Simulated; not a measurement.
## Single-point calculation of Ga15GeO24 (charge +1) (part 2 of 2)

Ga15GeO24 (defect cell, 40 atoms in the cell, total charge +1); DFT PBE, scalar-relativistic, plane waves, PAW, spin-polarised; cutoff 420 eV, 2×2×1 k-mesh, Gaussian smearing of 0.05 eV, collinear spins. The structure derives from an entry of the Crystallography Open Database.

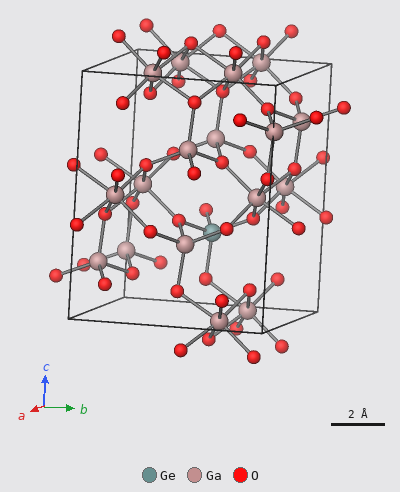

*The structure as given in the input (ball-and-stick view of the cell of the calculation, seen slightly off an axis; bonded neighbours outside the cell are drawn too).*

Output, continued
```
  k-point 1 ↑: bands = ["-16.0707", "-16.0546", "-15.9927", "-15.8689", "-15.8205", "-10.8582", "-10.3552", "-10.1082", "-9.7377", "-9.7243", "-9.6208", "-9.4073", "-9.3998", "-9.2905", "-9.2677", "-9.2007", "-9.1859", "-9.1365", "-9.0978", "-9.0424", "-9.0325", "-8.9630", "-8.9499", "-8.8730", "-8.8214", "-8.7576", "-8.7093", "-8.6775", "-8.6440", "-4.8405", "-4.7781", "-4.7523", "-4.7514", "-4.7182", "-4.4912", "-4.4874", "-4.4655", "-4.4407", "-4.4377", "-4.4319",
      "-4.4246", "-4.4179", "-4.4055", "-4.4024", "-4.3917", "-4.3850", "-4.3755", "-4.3704", "-4.3592", "-4.3553", "-4.3253", "-4.3216", "-4.3001", "-4.2945", "-4.2927", "-4.2841", "-4.2701", "-4.2594", "-4.2517", "-4.2382", "-4.2214", "-4.2204", "-4.2110", "-4.2046", "-4.2013", "-4.1938", "-4.1867", "-4.1806", "-4.1753", "-4.1659", "-4.1508", "-4.1431", "-4.1385", "-4.1346", "-4.1121", "-4.1103", "-4.1045", "-4.1002", "-4.0952", "-4.0755",
      "-4.0713", "-4.0567", "-4.0446", "-4.0438", "-4.0351", "-4.0224", "-4.0133", "-4.0038", "-3.9833", "-3.9718", "-3.9302", "-3.9292", "-3.9193", "-3.8547", "-3.7863", "-3.6685", "-3.6026", "-3.5991", "-3.5021", "-3.4330", "-3.4021", "-3.3716", "-3.2391", "-3.2080", "0.1683", "1.3247", "1.5402", "1.5807", "1.9146", "2.0843", "2.2035", "2.3300", "2.3528", "2.3884", "2.5925", "2.6484", "3.0688", "3.1990", "3.2902", "3.4900",
      "3.6890", "4.0604", "4.2290", "4.3498", "4.4494", "4.6254", "4.7240", "4.8681", "4.8790", "4.9408", "5.0643", "5.0725", "5.1818", "5.2486", "5.3760", "5.4378", "5.4709", "5.5984", "5.7000", "5.8221", "5.8356", "5.9480", "6.0202", "6.1016", "6.1952", "6.3549", "6.4654", "6.4852", "6.4919", "6.5252", "6.5865", "6.7538", "6.7974", "6.8883", "6.9500", "6.9773", "7.0120", "7.0301", "7.1212", "7.1866",
      "7.2742", "7.3350", "7.4424", "7.4681", "7.5117", "7.5504", "7.6098", "7.6299", "7.6308", "7.7011", "7.7054", "7.8471", "7.8582", "8.0949", "8.2010", "8.2482", "11.8845", "12.4648", "13.4919", "13.7458", "13.9664", "14.2018", "14.3329", "14.4755", "14.5817", "14.8420", "15.0295", "15.2050", "15.2753", "15.7025", "15.9344", "16.0077", "16.1565", "16.1974", "16.3024", "16.4784", "16.5841", "16.6827", "16.7376", "17.2594",
      "17.2979", "17.3893", "17.5958", "17.8435", "18.0489", "18.1445", "18.2481", "18.5164", "19.5116", "19.5509", "19.6346", "19.6984", "19.9852", "20.0522", "20.1029", "20.1718", "20.1965"]
  k-point 2 ↑: bands = ["-16.0714", "-16.0532", "-15.9927", "-15.8688", "-15.8205", "-10.7431", "-10.2053", "-9.9014", "-9.8795", "-9.8095", "-9.7265", "-9.3960", "-9.3576", "-9.3137", "-9.2651", "-9.2125", "-9.1875", "-9.1729", "-9.1280", "-9.0780", "-9.0289", "-9.0147", "-8.9834", "-8.8829", "-8.8642", "-8.7803", "-8.7490", "-8.6628", "-8.6561", "-4.8433", "-4.8416", "-4.7571", "-4.7506", "-4.7050", "-4.4577", "-4.4465", "-4.4369", "-4.4346", "-4.4184", "-4.4129",
      "-4.3990", "-4.3924", "-4.3879", "-4.3811", "-4.3667", "-4.3625", "-4.3480", "-4.3402", "-4.3329", "-4.3312", "-4.3064", "-4.3020", "-4.2882", "-4.2827", "-4.2722", "-4.2662", "-4.2570", "-4.2528", "-4.2463", "-4.2418", "-4.2283", "-4.2236", "-4.2167", "-4.2108", "-4.2067", "-4.2021", "-4.1980", "-4.1963", "-4.1824", "-4.1773", "-4.1754", "-4.1710", "-4.1673", "-4.1571", "-4.1482", "-4.1427", "-4.1424", "-4.1286", "-4.1237", "-4.1082",
      "-4.0891", "-4.0782", "-4.0565", "-4.0536", "-4.0388", "-4.0336", "-4.0047", "-4.0020", "-3.9763", "-3.9622", "-3.9090", "-3.8830", "-3.8559", "-3.8232", "-3.7934", "-3.7786", "-3.6842", "-3.6690", "-3.5631", "-3.5355", "-3.4168", "-3.3707", "-3.3057", "-3.2862", "0.4792", "1.6215", "2.0306", "2.1178", "2.2042", "2.3801", "2.5182", "2.5484", "2.6379", "2.7701", "2.9346", "2.9776", "3.0771", "3.1955", "3.4897", "3.5164",
      "3.8875", "3.9932", "4.0868", "4.1191", "4.3615", "4.4162", "4.5129", "4.6379", "4.7887", "4.8733", "4.9083", "5.0184", "5.1634", "5.1820", "5.2233", "5.2509", "5.3665", "5.4796", "5.5265", "5.5697", "5.5862", "5.6121", "5.9283", "5.9663", "5.9778", "6.0345", "6.1615", "6.1921", "6.2185", "6.2613", "6.3312", "6.4186", "6.6349", "6.6595", "6.7318", "6.7765", "6.9437", "6.9552", "6.9804", "7.0743",
      "7.1355", "7.1866", "7.2855", "7.3584", "7.4472", "7.4979", "7.6030", "7.6124", "7.6407", "7.6790", "7.7892", "7.8342", "8.1155", "8.1341", "8.2324", "8.2727", "12.4930", "13.0339", "13.8072", "14.1728", "14.5545", "14.5762", "14.8147", "14.8321", "15.0669", "15.1035", "15.2904", "15.3384", "15.6675", "15.8802", "16.0795", "16.2175", "16.3251", "16.5489", "16.7816", "17.0355", "17.1240", "17.1626", "17.4396", "17.6190",
      "17.7892", "17.8294", "17.9288", "17.9821", "18.5283", "18.6348", "18.7673", "18.8538", "18.9312", "19.0380", "19.0396", "19.0803", "19.1114", "19.1344", "19.6921", "19.7407", "19.7888"]
  k-point 3 ↓: bands = ["-16.0714", "-16.0533", "-15.9926", "-15.8688", "-15.8205", "-10.7032", "-10.1144", "-9.9480", "-9.9296", "-9.8220", "-9.7322", "-9.4566", "-9.4252", "-9.3773", "-9.3407", "-9.2194", "-9.1979", "-9.1577", "-9.0763", "-9.0542", "-8.9971", "-8.9858", "-8.9590", "-8.8513", "-8.8358", "-8.7493", "-8.7262", "-8.6729", "-8.6668", "-4.8449", "-4.8418", "-4.7573", "-4.7507", "-4.7048", "-4.4612", "-4.4498", "-4.4366", "-4.4343", "-4.4151", "-4.4062",
      "-4.4018", "-4.3993", "-4.3852", "-4.3791", "-4.3701", "-4.3662", "-4.3508", "-4.3382", "-4.3332", "-4.3292", "-4.3050", "-4.2989", "-4.2937", "-4.2905", "-4.2785", "-4.2708", "-4.2616", "-4.2563", "-4.2500", "-4.2473", "-4.2252", "-4.2207", "-4.2160", "-4.2111", "-4.2047", "-4.2002", "-4.1906", "-4.1854", "-4.1799", "-4.1766", "-4.1733", "-4.1699", "-4.1665", "-4.1545", "-4.1487", "-4.1450", "-4.1333", "-4.1314", "-4.1182", "-4.1101",
      "-4.1013", "-4.0891", "-4.0671", "-4.0655", "-4.0414", "-4.0218", "-4.0101", "-3.9926", "-3.9754", "-3.9642", "-3.9526", "-3.9378", "-3.8408", "-3.7805", "-3.7426", "-3.6958", "-3.6072", "-3.5939", "-3.5604", "-3.5431", "-3.4616", "-3.4573", "-3.3310", "-3.3042", "0.4679", "1.6468", "1.9725", "2.0746", "2.2336", "2.3103", "2.4870", "2.5353", "2.6958", "2.7524", "3.0063", "3.1176", "3.1999", "3.2926", "3.7171", "3.8277",
      "3.9365", "3.9928", "4.1477", "4.1730", "4.2655", "4.2931", "4.3462", "4.4722", "4.6712", "4.6951", "4.7302", "4.8300", "4.8439", "4.8976", "5.0113", "5.0590", "5.2706", "5.3032", "5.3421", "5.3951", "5.4764", "5.7149", "5.8448", "5.9911", "6.0051", "6.0800", "6.1618", "6.2182", "6.2560", "6.3712", "6.4808", "6.5017", "6.6861", "6.7575", "6.9570", "7.0205", "7.0966", "7.1239", "7.1749", "7.2034",
      "7.3178", "7.3545", "7.3848", "7.4615", "7.4880", "7.5162", "7.5414", "7.6072", "7.7040", "7.7185", "7.8727", "7.8928", "8.0810", "8.1108", "8.2049", "8.2346", "12.5839", "13.2835", "13.7936", "14.0168", "14.2902", "14.3329", "14.4787", "14.5402", "14.7851", "14.8979", "15.2553", "15.3208", "15.6560", "16.0390", "16.2327", "16.2608", "16.4757", "16.6192", "17.0236", "17.2205", "17.2412", "17.3950", "17.5319", "17.6152",
      "17.6922", "17.8675", "18.0369", "18.1272", "18.2243", "18.2819", "18.4928", "18.5357", "18.6511", "18.6717", "18.8320", "18.9366", "19.1019", "19.1294", "19.3226", "19.3474", "19.8963"]
--- Löwdin populations: 40 sites ---
  site symbol       q [e]    m [muB]
     0     Ge     12.4417     0.0000
     1     Ga     11.9275     0.0000
     2     Ga     11.9372     0.0000
     3     Ga     11.9269     0.0000
     4     Ga     11.9421     0.0000
     5     Ga     11.9379     0.0000
     6     Ga     11.9371     0.0000
     7     Ga     11.9308     0.0000
     8     Ga     11.9569     0.0000
     9     Ga     11.9590     0.0000
    10     Ga     11.9570     0.0000
    11     Ga     11.9595     0.0000
    12     Ga     11.9624     0.0000
    13     Ga     11.9618     0.0000
    14     Ga     11.9578     0.0000
    15     Ga     11.9607     0.0000
    16      O      6.6425     0.0000
    17      O      6.6461     0.0000
    18      O      6.6401    -0.0000
    19      O      6.6415     0.0000
    20      O      6.6440     0.0000
    21      O      6.6414     0.0000
    22      O      6.6519     0.0000
    23      O      6.6521     0.0000
    24      O      6.6237    -0.0000
    25      O      6.6205     0.0000
    26      O      6.6208     0.0000
    27      O      6.6243     0.0000
    28      O      6.6245     0.0000
    29      O      6.6194     0.0000
    30      O      6.6231     0.0000
    31      O      6.6194     0.0000
    32      O      6.6438     0.0000
    33      O      6.6434     0.0000
    34      O      6.6451     0.0000
    35      O      6.6449     0.0000
    36      O      6.6424     0.0000
    37      O      6.6410     0.0000
    38      O      6.6329    -0.0000
    39      O      6.6325    -0.0000
  spilling = 0.003075 (of n_electrons = 352.000000)
--- Bader charges: 40 sites ---
  site symbol  charge [e]  shift [e]    m [muB]
     0     Ge      2.3243     0.0203     0.0000
     1     Ga      1.8787     0.0146     0.0000
     2     Ga      1.8737     0.0139     0.0000
     3     Ga      1.8790     0.0146     0.0000
     4     Ga      1.8713     0.0145     0.0000
     5     Ga      1.8735     0.0143     0.0000
     6     Ga      1.8722     0.0145     0.0000
     7     Ga      1.8752     0.0143     0.0000
     8     Ga      1.9482     0.0113     0.0000
     9     Ga      1.9425     0.0114     0.0000
    10     Ga      1.9482     0.0113     0.0000
    11     Ga      1.9429     0.0115     0.0000
    12     Ga      1.9447     0.0113     0.0000
    13     Ga      1.9417     0.0112     0.0000
    14     Ga      1.9425     0.0113     0.0000
    15     Ga      1.9409     0.0113     0.0000
    16      O     -1.2460     0.0089     0.0000
    17      O     -1.2510     0.0090     0.0000
    18      O     -1.2223     0.0091     0.0000
    19      O     -1.2424     0.0088     0.0000
    20      O     -1.2464     0.0087     0.0000
    21      O     -1.2444     0.0089     0.0000
    22      O     -1.2508     0.0085     0.0000
    23      O     -1.2510     0.0085     0.0000
    24      O     -1.2344     0.0078     0.0000
    25      O     -1.2563     0.0078     0.0000
    26      O     -1.2529     0.0078     0.0000
    27      O     -1.2611     0.0080     0.0000
    28      O     -1.2561     0.0075     0.0000
    29      O     -1.2526     0.0076     0.0000
    30      O     -1.2547     0.0075     0.0000
    31      O     -1.2524     0.0076     0.0000
    32      O     -1.2596     0.0099     0.0000
    33      O     -1.2591     0.0099     0.0000
    34      O     -1.2597     0.0098     0.0000
    35      O     -1.2593     0.0099     0.0000
    36      O     -1.2604     0.0101     0.0000
    37      O     -1.2587     0.0100     0.0000
    38      O     -1.2342     0.0101     0.0000
    39      O     -1.2339     0.0100     0.0000
  estimated error of the sums over rays = 4.8e-4 e
```

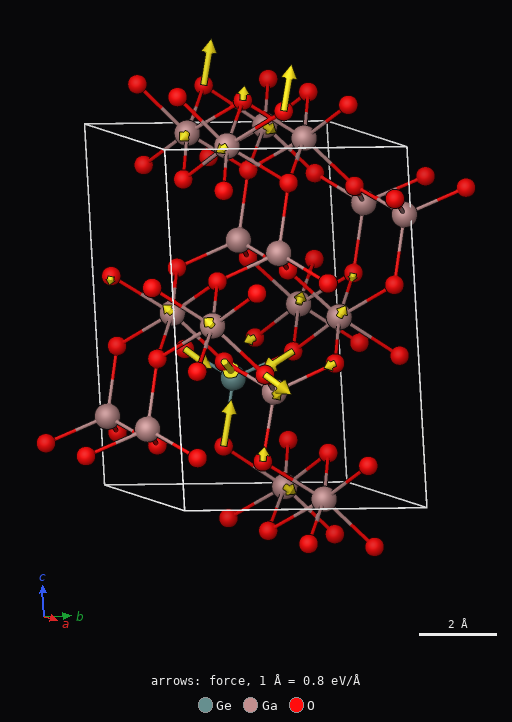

*Forces on the atoms as yellow arrows (ball-and-stick view of the cell of the calculation, seen slightly off an axis; bonded neighbours outside the cell are drawn too); the smallest are left out.*

The largest act on O25 (1.02 eV/Å); O19 (0.85 eV/Å); O39, O40 (0.75 eV/Å); O27 (0.33 eV/Å), among others. Atoms are counted from 1 in the order of the input and aren't labelled in the picture. 

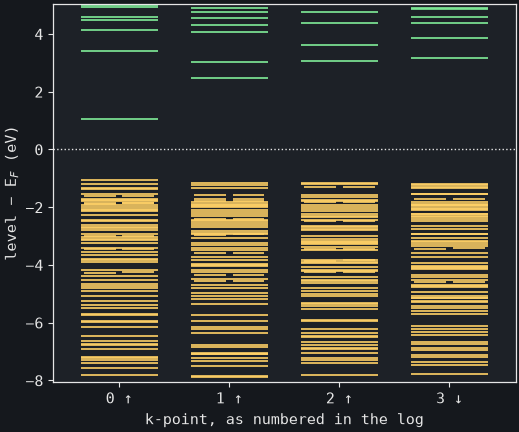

*Kohn–Sham levels near the Fermi level (dotted) at the few k-points that the log prints; levels within 0.02 eV of each other stand side by side.*

Among these points the highest filled and lowest empty levels are 2.11 eV apart, which is the gap on the mesh.

This output came from the following input.

Input
```yaml
crystal:
  lattice:
    - [0.0, -6.0742, -1.0e-06]
    - [4.721011, 1.51855, 5.630009]
    - [-7.492989, 1.51855, 5.630009]
  atoms:
    - { symbol: Ge, position: [0.199937286, 0.490526677, 0.306693546], spin: 0.2 }
    - { symbol: Ga, position: [0.4494410908, 0.9878374758, 0.8057700187] }
    - { symbol: Ga, position: [0.7001946066, 0.4944720906, 0.3037851574] }
    - { symbol: Ga, position: [0.9498492306, 0.9905842302, 0.8082361503] }
    - { symbol: Ga, position: [0.0508074288, 0.0111017376, 0.1936260036] }
    - { symbol: Ga, position: [0.3011982257, 0.5102385181, 0.6951799579] }
    - { symbol: Ga, position: [0.5515131708, 0.0112312448, 0.1937508636] }
    - { symbol: Ga, position: [0.80135645, 0.5111793541, 0.6944952604] }
    - { symbol: Ga, position: [0.077007818, 0.8171492617, 0.5000024929] }
    - { symbol: Ga, position: [0.3305316148, 0.3140125725, 0.9954495209] }
    - { symbol: Ga, position: [0.5822444238, 0.8173466318, 0.5000359068] }
    - { symbol: Ga, position: [0.8252577301, 0.3144793747, 0.9953375756] }
    - { symbol: Ga, position: [0.172354798, 0.6868476408, 0.0021135951] }
    - { symbol: Ga, position: [0.4213060049, 0.1820205862, 0.5045608] }
    - { symbol: Ga, position: [0.6718878149, 0.6843257462, 0.002825474] }
    - { symbol: Ga, position: [0.922342225, 0.1825050228, 0.5050830506] }
    - { symbol: O, position: [0.0284025133, 0.2252821949, 0.8863999072] }
    - { symbol: O, position: [0.5272014417, 0.2231939319, 0.8822251327] }
    - { symbol: O, position: [0.2762302492, 0.7189833405, 0.3837211841], spin: 0.2 }
    - { symbol: O, position: [0.7783939075, 0.7260914078, 0.3861156638] }
    - { symbol: O, position: [0.2228204662, 0.275736059, 0.6151217906] }
    - { symbol: O, position: [0.7222497212, 0.277560488, 0.6128089535] }
    - { symbol: O, position: [0.4729695824, 0.7765434463, 0.1156511814] }
    - { symbol: O, position: [0.9729270961, 0.776473301, 0.1156124431] }
    - { symbol: O, position: [0.1418839304, 0.4540753894, 0.1130967762], spin: 0.2 }
    - { symbol: O, position: [0.3893431233, 0.948807753, 0.606913965] }
    - { symbol: O, position: [0.6395257913, 0.4507505031, 0.1065606468] }
    - { symbol: O, position: [0.8903057296, 0.9523336141, 0.6096471977] }
    - { symbol: O, position: [0.1111447645, 0.0474289878, 0.3927651382] }
    - { symbol: O, position: [0.3589619843, 0.5479841714, 0.8939806503] }
    - { symbol: O, position: [0.6098696907, 0.048569298, 0.3926453142] }
    - { symbol: O, position: [0.8627077375, 0.5480650058, 0.8936346316] }
    - { symbol: O, position: [0.0633418727, 0.6225316376, 0.6290609401] }
    - { symbol: O, position: [0.5624439495, 0.6228194447, 0.629573302] }
    - { symbol: O, position: [0.3140141032, 0.1248869789, 0.1312452281] }
    - { symbol: O, position: [0.8141200706, 0.1255079002, 0.1313909094] }
    - { symbol: O, position: [0.187347276, 0.8777302828, 0.8694947577] }
    - { symbol: O, position: [0.6873216825, 0.8765624171, 0.870068392] }
    - { symbol: O, position: [0.4328740102, 0.3807246033, 0.3693509362], spin: 0.2 }
    - { symbol: O, position: [0.9434433811, 0.3806215055, 0.3694457208], spin: 0.2 }
magnetization:
  spin_polarized: true
total_charge: 1
basis:
  ecutwfc: 420
  fft_grid_basis: typed
kpoints:
  mp_grid: { grid: [2, 2, 1] }
hamiltonian:
  xc: pbe
  pseudopotentials: { kind: paw }
scf:
  occupations: { method: gaussian, width: 0.05 }
output:
  forces: true
  stress: false
  eigenvalues: true
  bader: true
  write_density: true
  volumetric_format: npy
  populations: true
```

Launch command:
```bash
dft run input.yaml --threads 4 --pin off --max-ram 10240MiB --backend cpu --events-out ev --progress --plain --runs-dir out
```

Summary

```json
{"quantity": "outcome", "value": "converged"}
{"quantity": "electrons treated", "value": "352"}
{"quantity": "free energy", "value": "−74681.1412 eV"}
{"quantity": "Fermi energy", "value": "9.425 eV"}
{"quantity": "gap on the k-point mesh", "value": "2.11 eV"}
{"quantity": "net moment of the cell", "value": "0.00 μB"}
{"quantity": "integrated absolute moment", "value": "0.00 μB"}
{"quantity": "largest force (length of the vector)", "value": "1.016 eV/Å"}
{"quantity": "hardware", "value": "4 threads of Intel Xeon (Granite Rapids), 32 GiB of memory available, shared host"}
{"quantity": "wall time", "value": "1.8 min (CPU time 7 min)"}
{"quantity": "peak memory", "value": "2 GiB"}
```

Warnings of the run: starting moments were lost or changed. The k-point mesh may be coarse for a cell of this size, so the results may not be converged.
